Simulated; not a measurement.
Input

```
crystal:
  lattice:
    - [4.8176344487, 0.0, 0.0]
    - [0.0, 3.8946208906, 0.0]
    - [0.0, 0.0, 6.1136425034]
  atoms:
    - { symbol: Na, position: [0.25, 0.5, 0.2501463998] }
    - { symbol: Na, position: [0.75, 0.5, 0.7498536002] }
    - { symbol: I, position: [0.25, 0.0, 0.7499991723] }
    - { symbol: I, position: [0.75, 0.0, 0.2500008277] }
basis:
  ecutwfc: 520.0
kpoints:
  mp_grid: { grid: [6, 8, 6] }
hamiltonian:
  xc: lda
  pseudopotentials: { kind: paw }
  dispersion: d3bj
scf:
  occupations: { method: gaussian, width: 0.05 }
output:
  forces: true
  stress: true
  eigenvalues: true
  write_density: true
  write_potential: true
  elf: true
  volumetric_format: npy
```

Command:

```sh
dft run input.yaml --threads 1 --pin off --max-ram 2048MiB --backend cpu --events-out ev --progress --plain --runs-dir out
```

Below, planes, directions and counts refer to the conventional cell (a = 4.82 Å, b = 6.11 Å, c = 3.89 Å, α = 90.00°, β = 90.00°, γ = 90.00°).

Space group Cmmm (the run itself found Pmma); a cell that goes back to a database of computed crystals (as listed there, or changed since), not necessarily the ambient phase.

Computed with DFT LDA+D3(BJ), scalar-relativistic, plane waves, PAW.

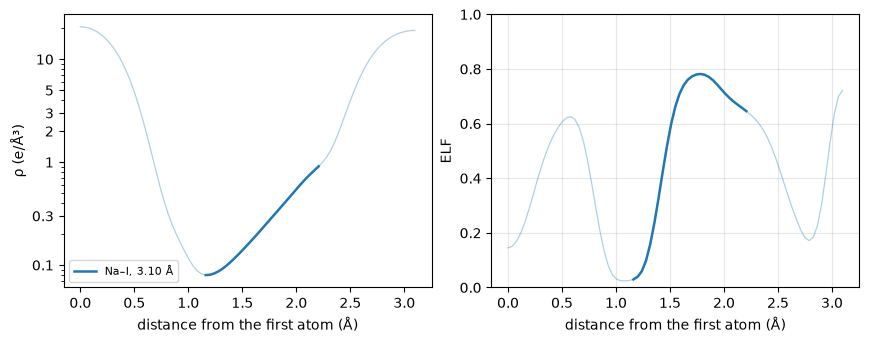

NaI. Valence pseudo-density and electron localisation function along straight lines between neighbouring atoms. Thin, pale parts lie inside the atomic spheres.

The density is the valence pseudo-density of a PAW calculation; it isn't the true density close to the nuclei.

What can be read from the curves?

Answer. Na–I (3.10 Å): ρ is about 0.16 e/Å³ halfway; the ELF peaks at about 0.80 in the valence shell of I, 1.3 Å from its nucleus, and falls to about 0 next to Na: a largely ionic contact.

Timing: the LDA+D3(BJ) single point behind this (4 atoms in its input) took 48 s of wall time on one thread of Arm Neoverse N1, with a peak memory of 0.52 GiB. The host was shared with other jobs. The program was a development build.
